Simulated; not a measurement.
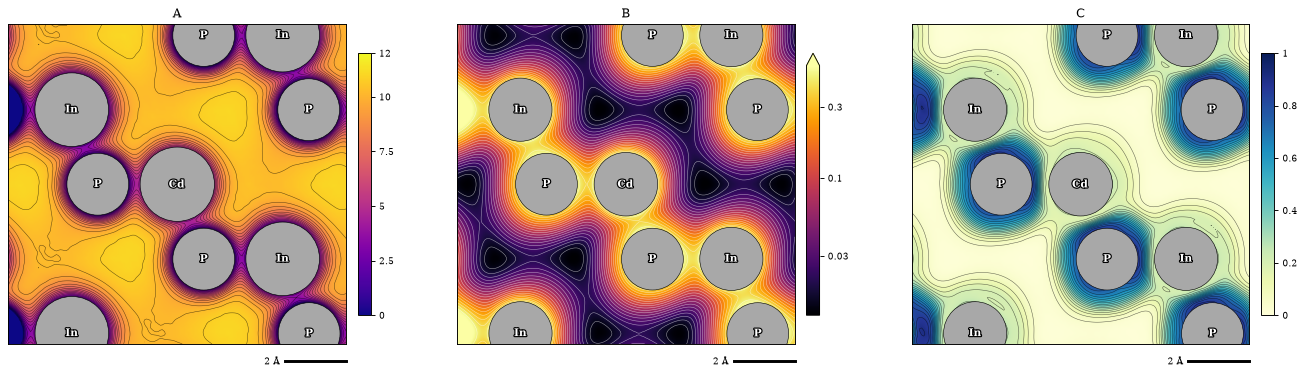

CdIn$_{15}$P$_{16}$ (cell charge +1, with a compensating background) (cell with a defect): 3 fields on the (100) plane of the calculation cell, with unlabelled colour scales. Grey discs cover the atomic cores.

The calculation used DFT PBE, scalar-relativistic, plane waves, PAW.

The panels show electron localisation function, electrostatic potential energy of an electron and valence pseudo-density in some order. Assign them.

Answer. Panel A: electrostatic potential energy of an electron (low next to the atoms, rising into the space between them). Panel B: valence pseudo-density. Panel C: electron localisation function. From the grid: In–P (2.58 Å): ρ is about 0.42 e/Å³ halfway; the ELF peaks at about 0.90 in the valence shell of P, 0.9 Å from its nucleus, and is about 0.55 at the midpoint. Cd–P (2.59 Å): ρ at the midpoint is about 0.38 e/Å³; the ELF peaks at about 0.90 in the valence shell of P, 0.9 Å from its nucleus, and is about 0.40 at the midpoint.

Run time: a run of the PBE relaxation behind this (32 atoms in its input) took 51 s of wall time on 4 threads of Arm Neoverse V1, with a peak memory of 1.8 GiB. The host was shared, so the time is rough. The program was a development build.
